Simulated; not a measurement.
# Run report: Ga₈As₇, geometry relaxation (part 2 of 2)

Ga₈As₇ (defect cell, 15 atoms in the cell); DFT PBE, scalar-relativistic, plane waves, PAW, spin-polarised; cutoff 420 eV, 3×3×3 k-mesh, Gaussian smearing of 0.02 eV, collinear spins. The structure derives from an entry of the Crystallography Open Database.

Geometry of the input (Å; fractional positions):
```
0.0000  5.7454  -5.7454
5.7454  5.7454  0.0000
5.7454  0.0000  -5.7454
Ga 0.4753  0.4861  0.0521
Ga 0.5042  0.0037  -0.0120
Ga 0.9930  0.4961  -0.0070
Ga 0.9932  0.0178  -0.0067
Ga 0.5130  0.5142  0.5134
Ga 0.5118  -0.0367  0.5129
Ga 1.0505  0.4869  0.4755
Ga 0.9880  0.0036  0.5043
As 0.3673  0.8832  0.3674
As 0.8812  0.3771  0.3689
As 0.8809  0.8725  0.3691
As 0.3688  0.3770  0.8816
As 0.3688  0.8720  0.8819
As 0.8613  0.3885  0.8615
As 0.8768  0.8733  0.8768
```

Output, continued:
```
  k-point 0 ↑: bands = ["-28.5708", "-28.5679", "-28.5468", "-28.5291", "-28.5250", "-28.4010", "-28.3994", "-28.3984", "-28.3982", "-28.3875", "-28.3860", "-28.3850", "-28.3847", "-28.3835", "-28.3818", "-28.3806", "-28.3803", "-28.3556", "-28.3537", "-28.3532", "-28.3524", "-28.3502", "-28.3482", "-28.3477", "-28.3469", "-28.3050", "-28.3017", "-28.2945", "-28.2920", "-28.2905", "-28.2015", "-28.1933", "-28.1815", "-28.1759", "-28.1640", "-8.2037", "-8.1889", "-8.1741", "-8.1599", "-8.1503", "-8.1285", "-8.1010", "-8.1002", "-8.0881", "-8.0820", "-8.0356", "-8.0113", "-7.9923", "-7.9887", "-7.9855", "-7.9600", "-7.9339", "-7.9274", "-7.9263", "-7.9194", "-7.9151", "-7.8930", "-7.8917", "-7.8821", "-7.8712", "-7.8501", "-7.8273", "-7.8244", "-7.8179", "-7.8154", "-7.6803", "-7.6799", "-7.6713", "-7.6399", "-7.6343", "-7.6278", "-7.6244", "-7.6163", "-7.6098", "-7.6019", "-5.4381", "-4.0204", "-4.0029", "-3.9632", "-3.6104", "-3.3322", "-3.2903", "0.0645", "0.2585", "0.2706", "0.3617", "0.8537", "0.8714", "1.0281", "3.9709", "4.2736", "4.3064", "4.3478", "4.6516", "4.7047", "4.7777", "5.6222", "5.7200", "5.7453", "5.8216", "5.8632", "6.4058", "6.4531", "6.4647", "7.1082", "7.6149", "7.6640", "7.7180", "8.1024", "8.3274", "8.3467", "8.4321", "8.4628", "8.5151", "9.9400", "10.0128", "10.3302", "10.6984", "10.7020", "10.7052", "11.3986", "11.4317", "11.4844", "11.5059", "11.7591", "12.0658", "12.5690", "12.7950"]
  k-point 1 ↑: bands = ["-28.5708", "-28.5679", "-28.5468", "-28.5291", "-28.5250", "-28.4010", "-28.3994", "-28.3985", "-28.3982", "-28.3875", "-28.3860", "-28.3850", "-28.3847", "-28.3835", "-28.3817", "-28.3807", "-28.3803", "-28.3556", "-28.3537", "-28.3532", "-28.3524", "-28.3502", "-28.3481", "-28.3477", "-28.3469", "-28.3050", "-28.3017", "-28.2945", "-28.2920", "-28.2905", "-28.2015", "-28.1933", "-28.1815", "-28.1759", "-28.1640", "-8.2025", "-8.1880", "-8.1735", "-8.1585", "-8.1488", "-8.1284", "-8.1008", "-8.0989", "-8.0873", "-8.0816", "-8.0315", "-8.0097", "-7.9953", "-7.9920", "-7.9832", "-7.9631", "-7.9321", "-7.9273", "-7.9257", "-7.9211", "-7.9136", "-7.8960", "-7.8934", "-7.8845", "-7.8705", "-7.8509", "-7.8275", "-7.8248", "-7.8183", "-7.8154", "-7.6798", "-7.6727", "-7.6710", "-7.6496", "-7.6335", "-7.6278", "-7.6246", "-7.6154", "-7.6115", "-7.6031", "-5.1639", "-4.4533", "-3.8923", "-3.8845", "-3.6717", "-3.5573", "-3.4723", "0.2435", "0.5824", "0.6087", "0.7295", "1.1262", "1.1860", "1.6325", "3.4750", "3.7654", "3.8006", "4.0681", "4.2301", "4.3809", "4.5821", "4.9059", "4.9318", "5.2260", "5.2624", "5.5291", "5.6817", "6.2708", "6.3047", "6.9320", "8.1083", "8.3246", "8.5007", "8.6290", "8.8434", "8.8777", "9.2908", "9.5781", "9.6195", "10.0985", "10.4630", "10.6126", "11.1787", "11.1999", "11.2328", "11.3333", "11.4813", "11.8364", "11.9223", "12.3588", "12.5055", "12.9820", "12.9867"]
  k-point 2 ↑: bands = ["-28.5708", "-28.5679", "-28.5468", "-28.5291", "-28.5250", "-28.4010", "-28.3994", "-28.3984", "-28.3983", "-28.3875", "-28.3860", "-28.3849", "-28.3848", "-28.3835", "-28.3818", "-28.3806", "-28.3803", "-28.3556", "-28.3538", "-28.3531", "-28.3525", "-28.3502", "-28.3482", "-28.3476", "-28.3469", "-28.3050", "-28.3017", "-28.2945", "-28.2920", "-28.2905", "-28.2015", "-28.1933", "-28.1815", "-28.1759", "-28.1640", "-8.2022", "-8.1872", "-8.1737", "-8.1595", "-8.1492", "-8.1299", "-8.1012", "-8.0987", "-8.0871", "-8.0826", "-8.0325", "-8.0143", "-7.9920", "-7.9881", "-7.9843", "-7.9605", "-7.9341", "-7.9265", "-7.9259", "-7.9191", "-7.9126", "-7.8931", "-7.8916", "-7.8834", "-7.8746", "-7.8522", "-7.8262", "-7.8228", "-7.8207", "-7.8172", "-7.6818", "-7.6804", "-7.6726", "-7.6397", "-7.6343", "-7.6280", "-7.6247", "-7.6166", "-7.6102", "-7.6020", "-5.1864", "-4.4145", "-3.9026", "-3.8459", "-3.7051", "-3.5340", "-3.4926", "0.2441", "0.5442", "0.5645", "0.6331", "1.1239", "1.3023", "1.6154", "3.4708", "3.8330", "3.8456", "4.1195", "4.3435", "4.4642", "4.6356", "4.7427", "4.7545", "5.1812", "5.3034", "5.6378", "5.7377", "6.1623", "6.1864", "7.3381", "8.0722", "8.3748", "8.4478", "8.6027", "8.8179", "8.8348", "8.9182", "9.4714", "9.5902", "10.1531", "10.5286", "10.6442", "11.0831", "11.1946", "11.2290", "11.3712", "11.4521", "11.6123", "11.7876", "12.0723", "12.5421", "13.3052", "13.4609"]
  k-point 13 ↓: bands = ["-28.5708", "-28.5679", "-28.5468", "-28.5291", "-28.5250", "-28.4010", "-28.3994", "-28.3984", "-28.3983", "-28.3875", "-28.3860", "-28.3849", "-28.3848", "-28.3835", "-28.3817", "-28.3806", "-28.3804", "-28.3556", "-28.3538", "-28.3531", "-28.3525", "-28.3502", "-28.3482", "-28.3476", "-28.3469", "-28.3050", "-28.3017", "-28.2945", "-28.2920", "-28.2905", "-28.2015", "-28.1933", "-28.1815", "-28.1759", "-28.1640", "-8.2015", "-8.1871", "-8.1730", "-8.1586", "-8.1480", "-8.1295", "-8.1013", "-8.0987", "-8.0861", "-8.0814", "-8.0294", "-8.0123", "-7.9954", "-7.9902", "-7.9828", "-7.9635", "-7.9324", "-7.9271", "-7.9249", "-7.9210", "-7.9117", "-7.8947", "-7.8925", "-7.8856", "-7.8740", "-7.8528", "-7.8262", "-7.8230", "-7.8211", "-7.8173", "-7.6803", "-7.6739", "-7.6716", "-7.6493", "-7.6334", "-7.6279", "-7.6248", "-7.6155", "-7.6118", "-7.6033", "-4.8038", "-4.5615", "-4.3474", "-3.9191", "-3.7522", "-3.5186", "-3.4229", "0.2854", "0.6417", "0.8121", "0.9839", "1.5134", "1.7724", "2.3599", "2.7227", "3.1542", "3.4481", "3.7213", "3.9513", "4.3054", "4.5831", "4.6972", "4.8376", "4.8997", "5.0261", "5.1322", "5.3940", "5.8975", "6.0871", "6.8543", "7.8963", "8.6408", "9.0075", "9.1657", "9.4625", "10.0086", "10.1530", "10.2203", "10.3555", "10.4450", "10.5571", "10.9635", "11.0838", "11.1812", "11.2898", "11.5941", "12.0212", "12.1120", "12.2251", "12.3160", "12.4978", "12.7563", "12.9627"]
--- Relaxed structure (2 steps of the walk, 2 accepted, 0 SCFs on fresh bases) ---
  F+E_penalty+E_count = -64259.96963949 eV   max|allowed force component| = 2.075e-2 eV/Å
  atoms:
    - { symbol: Ga, position: [0.47528933419999997, 0.4861449696, 0.05210446989999995] }
    - { symbol: Ga, position: [0.5042156861, 0.003686867199999999, -0.012036734800000004] }
    - { symbol: Ga, position: [0.9930108866, 0.4960512232, -0.0070128917000000235] }
    - { symbol: Ga, position: [0.9932234652, 0.017784264599999933, -0.006673848599999976] }
    - { symbol: Ga, position: [0.5130050892, 0.5142258099, 0.5133855831] }
    - { symbol: Ga, position: [0.5118460763000001, -0.03669737990000005, 0.5128905355] }
    - { symbol: Ga, position: [1.0504522437, 0.4869390185999999, 0.47554012900000003] }
    - { symbol: Ga, position: [0.9879935358, 0.003581578100000038, 0.5043405736] }
    - { symbol: As, position: [0.3672923784000002, 0.8832093320999997, 0.3674052794] }
    - { symbol: As, position: [0.8811988562, 0.37705785579999995, 0.3688596560999998] }
    - { symbol: As, position: [0.8809220330000003, 0.8725285512999998, 0.3690995721999999] }
    - { symbol: As, position: [0.3688094927, 0.3769550824, 0.8816087598] }
    - { symbol: As, position: [0.36882951460000013, 0.8719504015000001, 0.8819055584999999] }
    - { symbol: As, position: [0.8612784098999999, 0.3885128588000002, 0.8615002125] }
    - { symbol: As, position: [0.8767530060000001, 0.8732651938999999, 0.8768360911] }
--- Löwdin populations: 15 sites ---
  site symbol       q [e]    m [muB]
     0     Ga     13.0299     0.0000
     1     Ga     12.9370     0.0000
     2     Ga     12.9443     0.0000
     3     Ga     12.9447     0.0000
     4     Ga     12.9076     0.0000
     5     Ga     12.9113     0.0000
     6     Ga     13.0289     0.0000
     7     Ga     12.9370     0.0000
     8     As     14.9942    -0.0000
     9     As     15.0038     0.0000
    10     As     15.0034     0.0000
    11     As     15.0042     0.0000
    12     As     15.0034     0.0000
    13     As     15.0183     0.0000
    14     As     15.0218    -0.0000
  spilling = 0.001485 (of n_electrons = 209.000000)
```

Trajectory as extended XYZ (Å, eV, eV/Å), 2 frames, from step=1 to step=2:
```
15
Lattice="0.0000 5.7454 -5.7454 5.7454 5.7454 0.0000 5.7454 0.0000 -5.7454" Properties=species:S:1:pos:R:3:forces:R:3 step=1 energy=-64259.96964
Ga    3.0924    5.5238   -3.0301    0.0006  -0.0149   0.0169
Ga   -0.0480    2.9181   -2.8278    0.0016  -0.0015   0.0008
Ga    2.8097    8.5552   -5.6649    0.0103   0.0115   0.0030
Ga    0.0638    5.8086   -5.6681   -0.0109  -0.0138   0.0058
Ga    5.9040    5.9018   -5.8970   -0.0093  -0.0092  -0.0039
Ga    2.7359    2.7299   -5.8875   -0.0126  -0.0042   0.0047
Ga    5.5298    8.8329   -8.7674   -0.0120   0.0027   0.0091
Ga    2.9182    5.6970   -8.5740    0.0002  -0.0001   0.0065
As    7.1853    7.1846   -4.2211    0.0068   0.0053  -0.0119
As    4.2856    7.2292   -7.1821   -0.0007   0.0143  -0.0142
As    7.1336   10.0742   -7.1819    0.0002   0.0049  -0.0103
As    7.2309    4.2847   -7.1841    0.0208   0.0050  -0.0134
As   10.0766    7.1288   -7.1860    0.0015  -0.0007  -0.0071
As    7.1818    7.1805   -9.8980    0.0018  -0.0002   0.0088
As   10.0550   10.0545  -10.0750    0.0020   0.0008   0.0053
15
Lattice="0.0000 5.7454 -5.7454 5.7454 5.7454 0.0000 5.7454 0.0000 -5.7454" Properties=species:S:1:pos:R:3:forces:R:3 step=2 energy=-64259.96964
Ga    3.0924    5.5238   -3.0301    0.0006  -0.0149   0.0169
Ga   -0.0480    2.9181   -2.8278    0.0016  -0.0015   0.0008
Ga    2.8097    8.5552   -5.6649    0.0103   0.0116   0.0030
Ga    0.0638    5.8086   -5.6681   -0.0109  -0.0139   0.0058
Ga    5.9040    5.9018   -5.8970   -0.0093  -0.0092  -0.0040
Ga    2.7359    2.7299   -5.8875   -0.0127  -0.0042   0.0046
Ga    5.5298    8.8329   -8.7674   -0.0120   0.0027   0.0091
Ga    2.9182    5.6970   -8.5740    0.0002  -0.0001   0.0065
As    7.1853    7.1846   -4.2211    0.0068   0.0053  -0.0118
As    4.2856    7.2292   -7.1821   -0.0007   0.0143  -0.0142
As    7.1336   10.0742   -7.1819    0.0002   0.0049  -0.0103
As    7.2309    4.2847   -7.1841    0.0208   0.0050  -0.0134
As   10.0766    7.1288   -7.1860    0.0015  -0.0007  -0.0071
As    7.1818    7.1805   -9.8980    0.0018  -0.0002   0.0088
As   10.0550   10.0545  -10.0750    0.0020   0.0008   0.0053
```

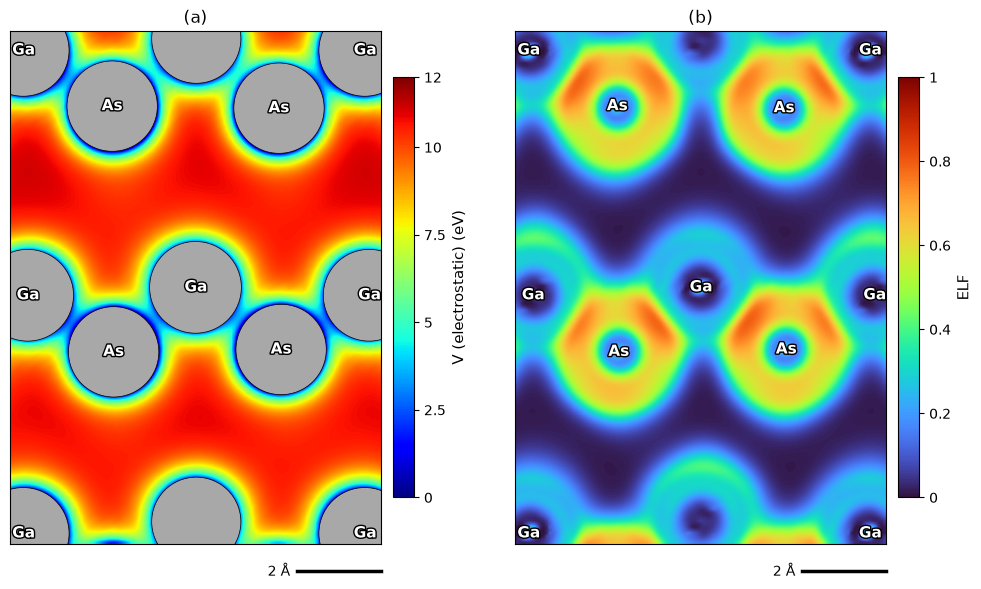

**Figure 1.** (a) electrostatic potential energy of an electron; (b) electron localisation function on the (11̄0) plane of the calculation cell. Grey discs, where drawn, cover atomic cores. Ga–As (2.48 Å): the ELF peaks at about 0.80 between the atoms, which marks a shared electron pair. Ga–As (2.52 Å): the ELF peaks at about 0.80 between the atoms (a shared electron pair). The strong features right at Ga lie inside the PAW spheres (semicore, d or f shells) and say nothing about bonding. Outside the cores the potential energy rises away from the atoms and is highest about 2.5 Å from the nearest atoms; outside the discs it spans about 11 eV, and its zero is arbitrary. In a PAW calculation such maps are meaningful between the atoms, not at the nuclei.

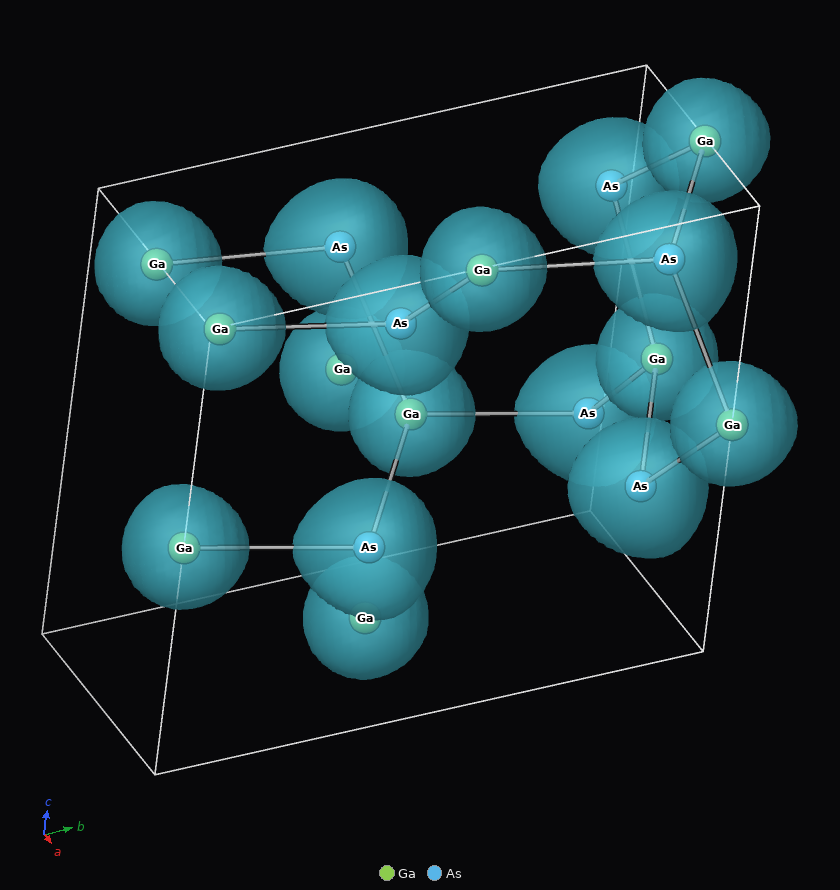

**Figure 2.** Isosurface of the valence electron density at 0.6 e/Å³ (cyan), seen slightly off an axis. Sticks mark near contacts. The outline is the calculation cell. At this value the density breaks into separate islands; it holds about 75 % of the electrons treated as valence (semicore included). It is pinched off along the Ga–As (2.46 Å), Ga–As (2.50 Å) and Ga–As (2.57 Å) contacts. On the grid the lowest density along these lines, outside the cores, is 0.47 e/Å³ (Ga–As, 2.46 Å), 0.44 e/Å³ (Ga–As, 2.50 Å) and 0.38 e/Å³ (Ga–As, 2.57 Å).

Key numbers:

| quantity | value |
| --- | --- |
| outcome | converged |
| electrons treated | 209 |
| free energy | −64259.9696 eV |
| Fermi energy | 6.950 eV |
| gap on the k-point mesh | none (metallic) |
| net moment of the cell | 0.00 μB |
| integrated absolute moment | 0.00 μB |
| final volume | 379.30 Å³ |
| largest force (length of the vector) at the end | 0.025 eV/Å |
| wall time | 3.8 min (CPU time 7.2 min) |
| peak memory | 1.6 GiB |

Notes:

Warnings of the run: starting moments were lost or changed.

Hardware: 2 threads of Intel Xeon Platinum 8488C (Sapphire Rapids). The host was shared, and the program was a development build.
